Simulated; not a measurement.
TiO₂

The calculation's input:

```
crystal:
  lattice:
    - [-4.3507577183, 4.3507577183, 1.8875555959]
    - [4.3507577183, -4.3507577183, 1.8875555959]
    - [4.3507577183, 4.3507577183, -1.8875555959]
  atoms:
    - { symbol: Ti, position: [0.292281705, 0.997144755, 0.28942646] }
    - { symbol: Ti, position: [0.002855245, 0.292281705, 0.29513695] }
    - { symbol: Ti, position: [0.997144755, 0.707718295, 0.70486305] }
    - { symbol: Ti, position: [0.707718295, 0.002855245, 0.71057354] }
    - { symbol: O, position: [0.498863825, 0.849215285, 0.34807911] }
    - { symbol: O, position: [0.16166202, 0.1596026, 0.32126462] }
    - { symbol: O, position: [0.150784715, 0.498863825, 0.64964854] }
    - { symbol: O, position: [0.1596026, 0.83833798, 0.99794058] }
    - { symbol: O, position: [0.8403974, 0.16166202, 0.00205942] }
    - { symbol: O, position: [0.849215285, 0.501136175, 0.35035146] }
    - { symbol: O, position: [0.83833798, 0.8403974, 0.67873538] }
    - { symbol: O, position: [0.501136175, 0.150784715, 0.65192089] }
hamiltonian:
  xc: blyp
  pseudopotentials: { kind: paw }
kpoints:
  mp_grid: { grid: [8, 8, 8] }
  band_path:
    path:
      - [[0.0, 0.0, 0.0], [0.0, 0.0, 0.5], [-0.5, 0.5, 0.5], [0.0, 0.0, 0.0], [0.2970554265, 0.2970554265, -0.2970554265], [0.25, 0.25, 0.25], [0.0, 0.5, 0.0], [-0.2970554265, 0.7029445735, 0.2970554265], [-0.5, 0.5, 0.5]]
      - [[0.0, 0.0, 0.5], [0.25, 0.25, 0.25]]
    npoints: 10
scf:
  occupations: { method: fermi_dirac, width: 0.05 }
  n_extra_bands: 30
output:
  forces: true
  stress: true
  eigenvalues: true
  fatbands: false
  write_density: true
  write_potential: true
  elf: true
  volumetric_format: npy
```

Launched as:

```sh
dft run input.yaml --threads 4 --pin off --max-ram 11264MiB --backend cpu --events-out ev --progress --plain --runs-dir out
```

Below, planes, directions and counts refer to the conventional cell (a = 8.70 Å, b = 8.70 Å, c = 3.78 Å, α = 90.00°, β = 90.00°, γ = 90.00°).

Space group I4/m; a cell that goes back to a database of computed crystals (as listed there, or changed since), not necessarily the ambient phase; computed pressure about 8 GPa in this cell.

Theory: Kohn-Sham DFT of a periodic cell, BLYP, built-in PAW.

Core electrons are frozen (PAW), and the valence fields are smoothed inside the atomic spheres.

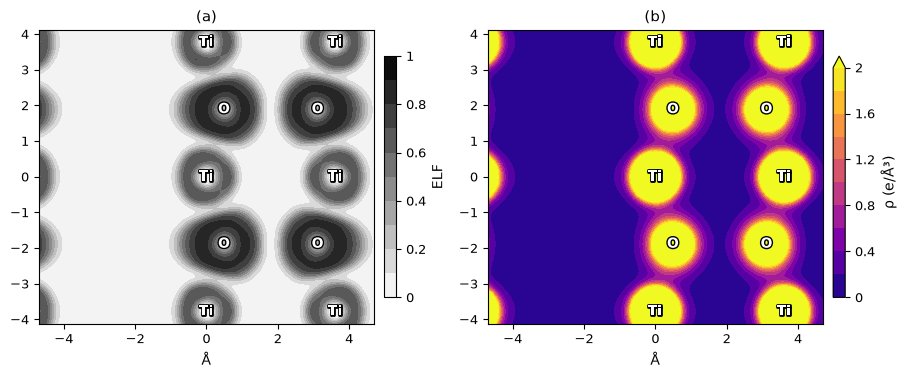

Figure 1. (a) electron localisation function; (b) valence charge density (pseudo) on the (010) plane of the conventional cell.

> What does the map show?

The section cuts through Ti and O sites.
Ti–O (1.95 Å): the density is about 0.71 e/Å³ at the midpoint; the ELF peaks at about 0.80 in the valence shell of O, 0.6 Å from its nucleus, and is about 0.20 at the midpoint; no localised pair shows between them.
The density dies away to nearly zero in the voids.
The features right at Ti lie inside the PAW spheres, where the map follows smoothed inner orbitals and isn't to be read closely.

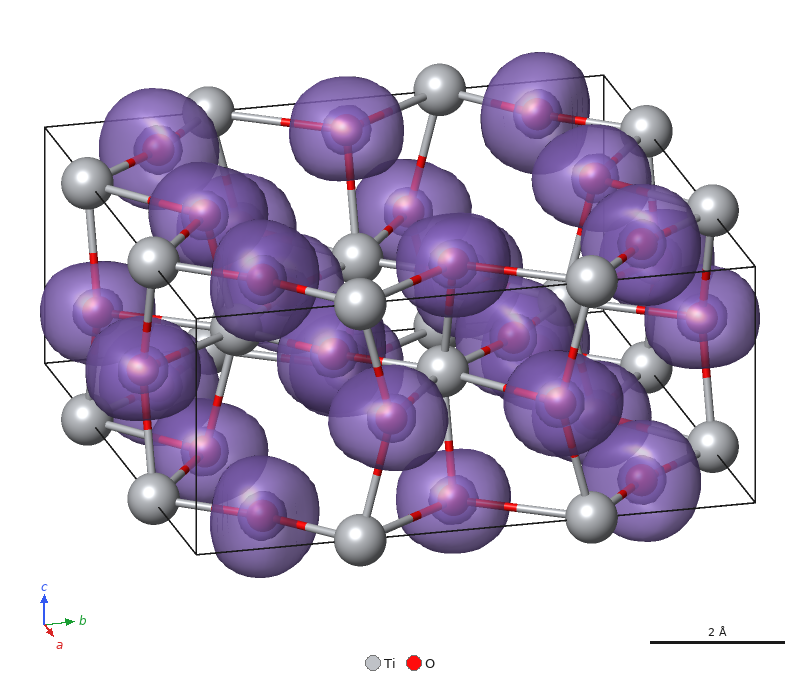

Figure 2. Isosurface of the ELF at 0.7 (purple), seen at an oblique angle. Core shells and regions of very low density are left out. Sticks mark near contacts.

> What do the ELF domains correspond to?

The ELF exceeds this value in 16 regions wrapped around O (the valence shell of each), counted in one cell of 24 atoms. Any copies at cell faces, edges or corners count once. Profiles from the grid: Ti–O (1.80 Å): the ELF peaks at about 0.80 in the valence shell of O, 0.5 Å from its nucleus, and is about 0.25 at the midpoint (no localised pair shows between them).

> Does the calculation give a band gap?

It is gapped, with a Kohn–Sham gap of 1.7 eV at the computed k-points (the band edges may lie off the mesh, which would make the gap smaller).

Time and hardware: a run of the BLYP band structure behind this (12 atoms in its input) took 28 s of wall time on 4 threads of Arm Neoverse V1, with a peak memory of 1.1 GiB. The host was shared, so the time is rough. The program was a development build.
